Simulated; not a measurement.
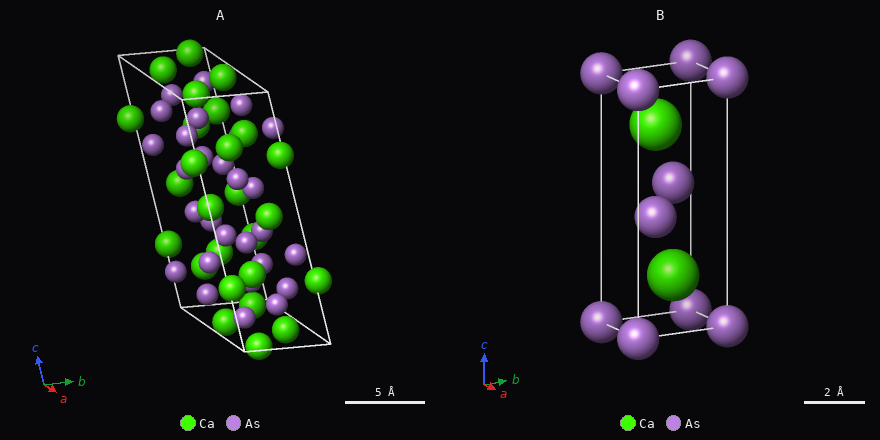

Two structures of Ca2As3, each relaxed to rest (conventional cells in solid outline, small ones repeated, not to one scale). Method: DFT PBE, scalar-relativistic, plane waves, PAW, without spin polarisation.

Name structures A and B.

Answer. A: 40 atoms a cell on a primitive monoclinic lattice, P2/c. B: 5 atoms a cell on a primitive hexagonal lattice, P-3m1.

What is the energy order of the two?

Answer. A is lower, by 116 meV/atom at this level of theory (energies at zero smearing). Volumes: A 24.2, B 27.2 Å³/atom.

One or both may be structure types tried for this composition rather than known phases.

Of two timed runs behind this (PBE cell relaxation), the shorter took 65 s of wall time and the longer 21 min, on 1 to 8 threads of Arm Neoverse V1 or Intel Xeon 6975P-C (Granite Rapids). Shared hosts; development build.
